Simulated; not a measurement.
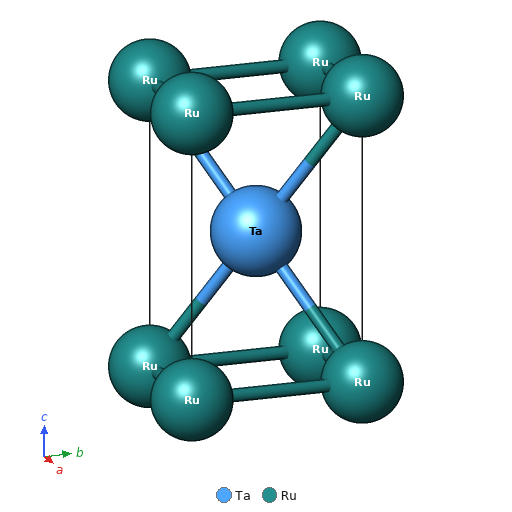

System: TaRu, space group Cmmm (No. 65). The picture shows the cell.

Structure:
```xyz
2
Lattice="1.6541 -2.3416 0.0000 1.6541 2.3416 0.0000 0.0000 0.0000 4.1624" Properties=species:S:1:pos:R:3 pbc="T T T"
Ta    1.6541    0.0000    2.0812
Ru    0.0000    0.0000    0.0000
```

How it was computed, with an electronic-structure code: one atom of a crystal moved over a plane, all else fixed, by plane-wave density functional theory with PAW datasets, free energies less that of the undisturbed cell. Level: PBEsol, no spin polarisation.

wave cutoff 420 eV; k mesh 18×18×12; occupations Gaussian; smearing width 0.15 eV; k shift (0, 0, 0) (mesh steps); start as given; moved atom 1; direction 1 (0.7071, 0.7071, 0) (Cartesian unit vector); direction 2 (0, 0, 1) (Cartesian unit vector).

Describe the result: the map of the energy change over displacement d2 and displacement d1. The grid: displacement d2 −0.6, −0.3, 0, 0.3, 0.6 Å; displacement d1 −0.6, −0.3, 0, 0.3, 0.6 Å.

At the origin the energy is lower than all eight neighbouring grid points, so a minimum lies at or close to the given structure. The energy change is least, 0.00 eV/cell, at displacement d2 of 0 Å and displacement d1 of 0 Å, and largest, 3.15 eV/cell, at displacement d2 of −0.6 Å and displacement d1 of −0.6 Å (and at equivalent points). Near the origin the softest direction lies along displacement d1; the curvature across the valley is 2.4 times that along it.

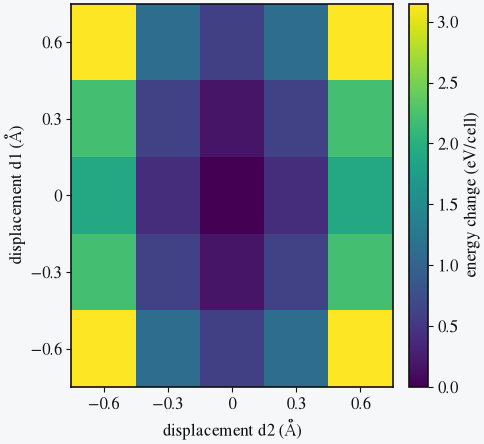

Note: atoms far too close at some points of the scan; reference crystal is not relaxed.

Time and hardware: 9 of the runs behind this (PBEsol single point; inputs of 2 atoms) took 46 s to 2.9 min of wall time each (median 93 s), on one thread of Intel Xeon at 2.5 GHz (Skylake/Cascade Lake). Launch command: `dft run input.yaml --threads 1 --pin off --max-ram 2560MiB --backend cpu --events-out ev --progress --plain --runs-dir out`. The hosts were shared with other jobs. The program was a development build.
